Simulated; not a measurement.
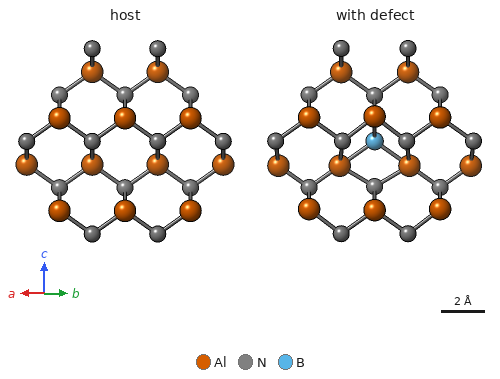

Left: perfect AlN. Right: the same region with one point defect, after relaxing the atoms in a supercell of 16 sites. The picture is a ball-and-stick view of the atoms within 5.0 Å of one point, in a slice 4.2 Å thick across the line of sight, seen along [110].

The calculation used an electronic-structure code, DFT PBE, scalar-relativistic, plane waves, PAW. Set-up: plane-wave cutoff 420 eV; k-point mesh 4 × 4 × 4; occupations gaussian; smearing width 0.01 eV; collinear spin. The cell is small and the k-mesh coarse, so the numbers are rough. A uniform background neutralises the charged cell. The axes drawn are those of the host's conventional cell.

### What kind of defect was made?

An extra boron atom is put between the host's atoms (an interstitial).

The charge state of the cell is +2.

### How does the lattice respond?

The B atom starts with 4 Al at 1.91 Å, 6 N at 2.20 Å around its place and ends with 4 Al at 2.03 Å, 6 N at 2.16 Å. Of the host's atoms, an aluminium atom moves furthest from its site, by 0.12 Å.

Wall-clock times, where recorded: PBE single point (16 atoms), 3.3 s; PBE relaxation (17 atoms), 26 s. They ran on 4 threads of Arm Neoverse V1. Each time covers all that its run computed. The machines were shared, and the program was a development build.
